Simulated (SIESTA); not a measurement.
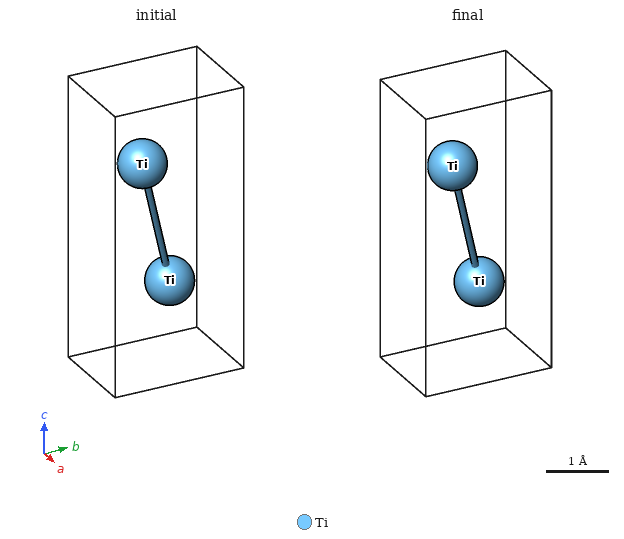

The structure of a crystal of Ti (set up in P6_3/mmc) before (left) and after (right) a relaxation, at one scale.

Style: ball-and-stick. Shown: the cell of the calculation, slightly off an axis.

The run lets cell and atoms move.

Computed with SIESTA 5.4.2, Kohn-Sham DFT of a periodic cell, PBE, PseudoDojo 0.4 standard, converted to PSML.

Input file:
```
SystemName                      Titanium
SystemLabel                     Ti
NumberOfSpecies                 1
NumberOfAtoms                   2
%block ChemicalSpeciesLabel
  1  22 Ti
%endblock ChemicalSpeciesLabel

LatticeConstant                 1.0 Ang
%block LatticeVectors
     2.9500000000     0.0000000000     0.0000000000
    -1.4750000000     2.5547749412     0.0000000000
     0.0000000000     0.0000000000     4.6800000000
%endblock LatticeVectors
AtomicCoordinatesFormat         Ang
%block AtomicCoordinatesAndAtomicSpecies
     1.4750000001     0.8515916470     3.5100000000  1
    -0.0000000001     1.7031832942     1.1700000000  1
%endblock AtomicCoordinatesAndAtomicSpecies

%block kgrid.MonkhorstPack
    7   0   0  0.0
    0   7   0  0.0
    0   0   4  0.0
%endblock kgrid.MonkhorstPack
XC.Functional                   GGA
XC.Authors                      PBE
PAO.BasisSize                   DZP
PAO.EnergyShift                 0.003 Ry
Mesh.Cutoff                     800 Ry
OccupationFunction              FD
ElectronicTemperature           0.05 eV
MaxSCFIterations                120
SCF.MustConverge                false
SCF.Mixer.Method                Pulay
SCF.Mixer.Weight                0.25
SCF.Mixer.History               8
SCF.DM.Tolerance                5.0e-05
SCF.H.Tolerance                 1.0e-03 eV
WriteForces                     true
Charge.Mulliken                 end
MD.TypeOfRun                    CG
MD.Steps                        40
MD.MaxForceTol                  0.04 eV/Ang
MD.MaxDispl                     0.1 Ang
WriteCoorStep                   true
AtomCoorFormatOut               Fractional
MD.VariableCell                 true
MD.MaxStressTol                 0.1 GPa
Target.Pressure                 5 GPa
%block PAO.Basis
  Ti 5
  n=3 0 2
    3.144 0.000
  n=4 0 2
    8.756 0.000
  n=3 1 2
    3.568 0.000
  n=4 1 1
    8.756
  n=3 2 2
    6.267 0.000
%endblock PAO.Basis
```

Launched with:
```bash
siesta < Ti.fdf > Ti.out 2>&1
```

### Summarise the run.

The run was cut off at its time limit before it had confirmed the relaxation, so the last structure need not be the relaxed one. No atom moves by more than 0.005 Å relative to the cell. Cell: a = b 2.950 → 2.877 Å (−2.5 %), c 4.680 → 4.623 Å (−1.2 %). Volume −6.0 %. Near-neighbour distances that change, for instance: Ti–Ti 2.950 → 2.877 Å, Ti–Ti 2.894 → 2.847 Å. The space group stays P6_3/mmc (No. 194). The energy rises by 14.9 meV per atom in 6 geometry steps. With the target pressure of 5 GPa, the enthalpy E + pV changes by −18.4 meV per atom. The pressure goes from −1.29 to 6.43 GPa. The run took 19 min on 1 thread of AMD EPYC 7571, with other jobs on the host, peak memory 0.46 GiB.
